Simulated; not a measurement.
A series of calculations on TaS$_{2}$

**1. A change**

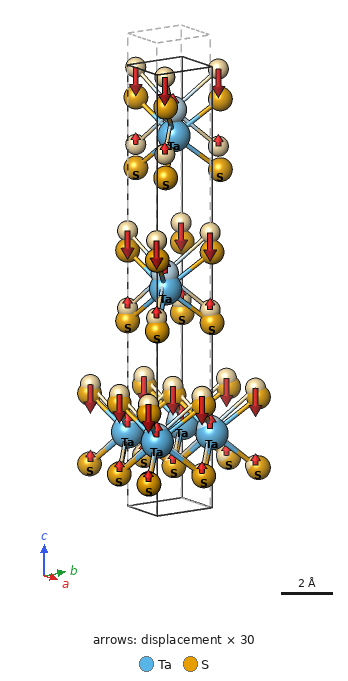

A symmetric starting cell of TaS₂, drawn pale, and a changed version of it, drawn solid. The red arrows show how the atoms are displaced (without the part that the change of the cell carries along), magnified 30 times. Besides, the cell is strained by −6.7 % along c and +2.3 % across it (volume −2.4 %). Style: ball-and-stick. Shown: the conventional cell (3 times the calculation's cell), slightly off an axis. Lengths and directions refer to the drawn axes.

All numbers below come from an electronic-structure code, DFT PBEsol, scalar-relativistic, plane waves, PAW. (plane-wave cutoff 420 eV; k-point mesh 15 × 15 × 15; occupations gaussian; smearing width 0.1 eV; no spin polarisation)

**How are the atoms displaced, and what does the calculation give?**

Atoms are displaced by up to 0.04 Å (root mean square over those that move 0.03 Å) relative to the cell: Ta 0.02 Å along +c. No relaxation follows. The starting cell wasn't computed here and needn't be at equilibrium, so the pressure needn't be due to the change alone. Near-neighbour distances before and after: S–Ta 2.473 → 2.409 to 2.448 Å. The space group stays R3m (No. 160). The pressure is 2.9 GPa (not all of it need come from the change, since the unchanged cell can be under pressure at this level too). The principal stresses (compression positive) are 13.9 GPa along c and −2.7 GPa across it. The largest force is 2.2 eV/Å, on an S atom. The forces mostly point back along the displacements (cosine −0.96).

**2. A change**

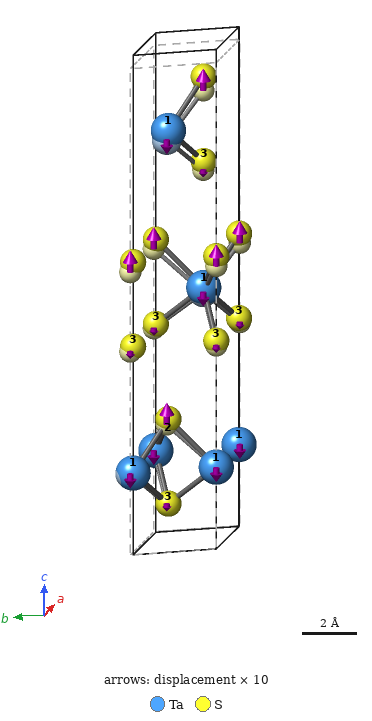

A symmetric starting cell of TaS2, drawn pale, and a changed version of it, drawn solid. The purple arrows show how the atoms are displaced (without the part that the change of the cell carries along), magnified 10 times. Besides, the cell is strained by +2.7 % along c and −3.3 % across it (volume −3.9 %). Style: ball-and-stick. Shown: the conventional cell (3 times the calculation's cell), from a free direction. Lengths and directions refer to the drawn axes.

Level of theory: DFT PBEsol, scalar-relativistic, plane waves, PAW. (plane-wave cutoff 420 eV; k-point mesh 15 × 15 × 15; occupations gaussian; smearing width 0.1 eV; no spin polarisation)

Question: How are the atoms displaced, and what does the calculation give?

Answer: Atoms are displaced by up to 0.09 Å (root mean square over those that move 0.06 Å) relative to the cell: S2 0.09 Å along +c, Ta1 0.06 Å along −c. No relaxation follows. The starting cell wasn't computed here and needn't be at equilibrium, so the pressure needn't be due to the change alone. The pressure is −1.9 GPa (not all of it need come from the change, since the unchanged cell can be under pressure at this level too). The principal stresses (compression positive) are −11.1 GPa along c and 2.7 GPa across it. The largest force is 2 eV/Å, on S2, along −c. The forces mostly point back along the displacements (cosine −0.96). Some distances before and after: S–Ta 2.473 → 2.433 to 2.547 Å. The space group stays R3m (No. 160).

**3. Distortion**

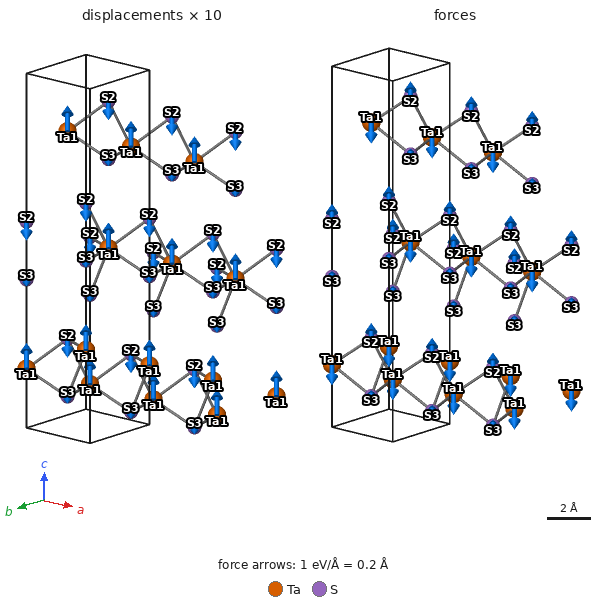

Left: a symmetric starting cell of TaS$_{2}$, with blue arrows for the displacements applied to it (without the part that the change of the cell carries along). Right: the displaced structure with the computed forces. Besides, the cell is strained by +1.8 % along c and −4.2 % across it (volume −6.6 %). The picture is a ball-and-stick view of the conventional cell (3 times the calculation's cell), repeated 3 × 1 × 1 with one cell outlined, seen from a free direction. Lengths and directions refer to the drawn axes.

All numbers below come from an electronic-structure code, DFT PBEsol, scalar-relativistic, plane waves, PAW. Set-up: plane-wave cutoff 420 eV; k-point mesh 15 × 15 × 15; occupations gaussian; smearing width 0.1 eV; no spin polarisation.

Q: Describe the distortion and the response.

A: Atoms are displaced by up to 0.14 Å (root mean square over those that move 0.10 Å) relative to the cell: S2 0.10 Å along −c, Ta1 0.14 Å along +c. No relaxation follows. The starting cell wasn't computed here and needn't be at equilibrium, so the pressure needn't be due to the change alone. The pressure is 12.7 GPa (not all of it need come from the change, since the unchanged cell can be under pressure at this level too). The principal stresses (compression positive) are 6.9 GPa along c and 15.7 GPa across it. The largest force is 5.6 eV/Å, on Ta1, along −c. The forces point straight back along the displacements (cosine −1.00). Some distances before and after: S–Ta 2.473 → 2.280 to 2.546 Å. The space group stays R3m (No. 160).

Cost: 3 timed runs behind this (PBEsol single point; inputs of 3 atoms) took 55 to 88 s of wall time each, on one thread (processor not recorded). Launch command: `dft run input.yaml --threads 1 --pin off --max-ram 1331MiB --backend cpu --events-out ev --progress --plain --runs-dir out`. The program was a development build.
